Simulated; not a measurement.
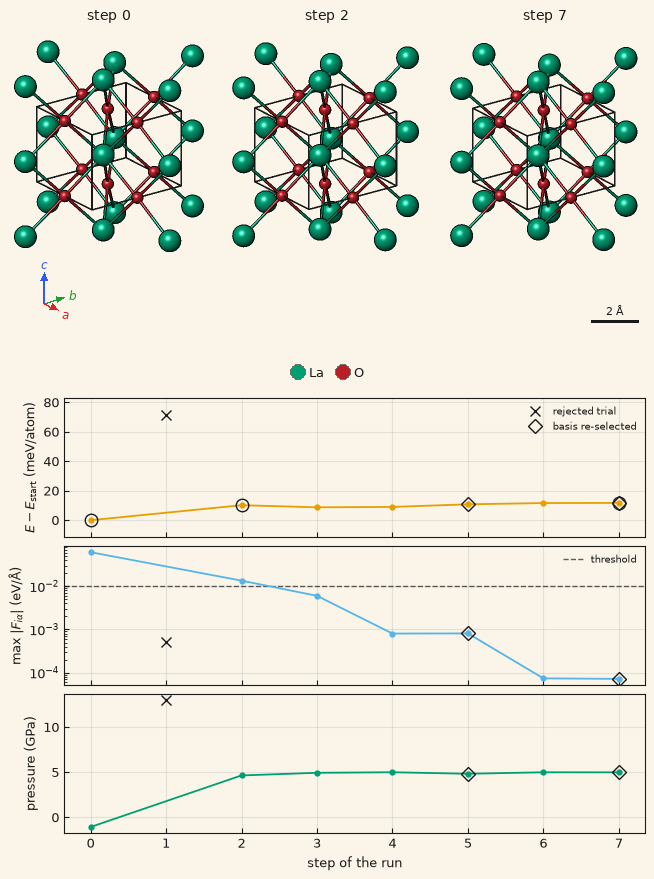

Frames of a relaxation of a crystal of La₂O₃ (set up in P-62m), marked on the history of the run. Style: ball-and-stick. Shown: the cell of the calculation, slightly off an axis.

The run lets cell and atoms move.

Computed with Kohn-Sham DFT of a periodic cell, PBEsol, built-in PAW.

Input file:
```yaml
crystal:
  lattice:
    - [6.2667802772, 0.0, 0.0]
    - [-3.1333901386, 5.42719092, 0.0]
    - [0.0, 0.0, 3.299766]
  atoms:
    - { symbol: La, position: [0.6666666667, 0.3333333333, 0.5] }
    - { symbol: La, position: [0.3333333333, 0.6666666667, 0.5] }
    - { symbol: O, position: [0.50801399, 0.0, 0.0] }
    - { symbol: O, position: [0.0, 0.50801399, 0.0] }
    - { symbol: O, position: [0.49198601, 0.49198601, 0.0] }
hamiltonian:
  xc: pbesol
  pseudopotentials: { kind: paw }
kpoints:
  mp_grid: { grid: [4, 4, 6] }
scf:
  occupations: { method: fermi_dirac, width: 0.05 }
output:
  forces: true
  stress: true
  eigenvalues: true
relax:
  f_tol: 0.01
  max_steps: 40
  cell: { stress_tol: 0.05, p_target: 5.0 }
```

Run as
```bash
dft run input.yaml --threads 2 --pin off --max-ram 5632MiB --backend cpu --events-out ev --progress --plain --runs-dir out
```

**What happens along the run?**

Over 4 accepted moves (7 points after the start) the energy rises by 11.8 meV per atom. With the target pressure of 5 GPa, the enthalpy E + pV changes by −24.8 meV per atom. The largest force component goes from 0.061 to under 0.0001 eV/Å. Pressure: −1.06 GPa at the start and 4.99 GPa at the end. The line search rejected the trial step at point 1 of the run, counted from 0. At 2 points the geometry stayed and the basis and grid were re-selected for the new cell (energy shift of 1.8 meV per atom at most each time). The largest moves relative to the cell, 0.049 Å, are those of O atoms. La stays in place. Cell: a = b 6.267 → 6.165 Å (−1.6 %), c 3.300 → 3.231 Å (−2.1 %). Volume −5.2 %. Some distances before and after: La–La 3.300 → 3.231 Å, La–La 3.618 → 3.560 Å, La–O 2.449 → 2.404 Å. Bond angles that change, for instance: La–O–La 177.6° → 180.0°. The space group (tolerance 0.01 Å) goes from P-62m (No. 189) to P6/mmm (No. 191). The run took 26 s on 2 threads of Intel(R) Xeon(R) Processor @ 2.70GHz, on a shared host, peak memory 0.41 GiB. Energy changes below include the shifts from bases selected anew. From step 0 to 2: O atoms move most (0.03 Å), volume −5.1 %, energy +10.2 meV per atom. From step 2 to 7: O atoms move most (0.02 Å), energy +1.6 meV per atom.

```
step  E − E(0), meV/atom  largest force component, eV/Å  pressure, GPa  volume, Å³/atom                      note
   0                0.00                         0.0613          -1.06           22.446                          
   1               71.71                         0.0005          12.97           20.215                  rejected
   2               10.20                         0.0135           4.65           21.293                          
   3                8.76                         0.0060           4.94           21.315                          
   4                9.03                         0.0008           5.00           21.305                          
   5               10.81                         0.0008           4.84           21.305  same geometry, new basis
   6               11.66                         0.0001           5.00           21.275                          
   7               11.76                         0.0001           4.99           21.275  same geometry, new basis
```
